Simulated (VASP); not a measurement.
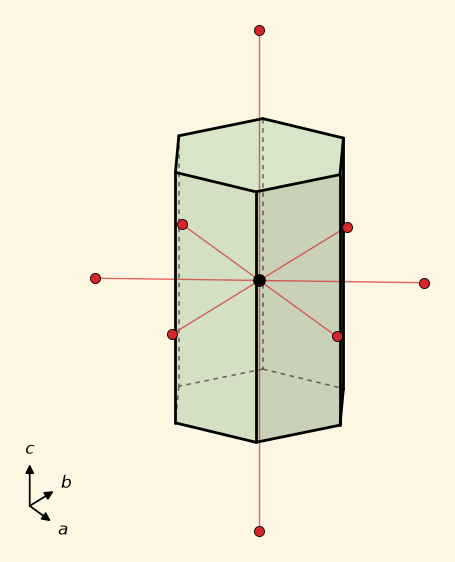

For GaAs, the end point of a relaxation with VASP Kohn-Sham DFT of a periodic cell, PBE, VASP PAW PBE potentials, recommended, release 54 in VASP: the Wigner–Seitz cell of the crystal's lattice, with lines to the lattice points that define its faces. All values are computed from the atomic coordinates in the standard setting (tolerance 0.002 Å).

a = 4.053 Å, b = 4.053 Å, c = 6.681 Å, α = 90.00°, β = 90.00°, γ = 120.00°; space group P6_3mc, No. 186.

Which of Fedorov's five parallelohedra is it?

Answer. A hexagonal prism: 8 faces (6 with 4 edges, 2 with 6 edges), 18 edges, 12 vertices. Its volume is that of the primitive cell, 95.0 Å³.

Which lattice vectors do the faces bisect?

Answer.
```tsv
example	length (Å)	faces	edges of each	area (Å²)
a + b	4.05	6	4	15.6
c	6.68	2	6	14.2
```

The PBE cell relaxation behind this (4 atoms in its input) took 3.6 min of wall time on one MPI rank of AMD EPYC 7R43 (Zen 3). Launch command: `mpirun -np 1 vasp_std > vasp.out`. The host was shared with other jobs, which can slow a run.
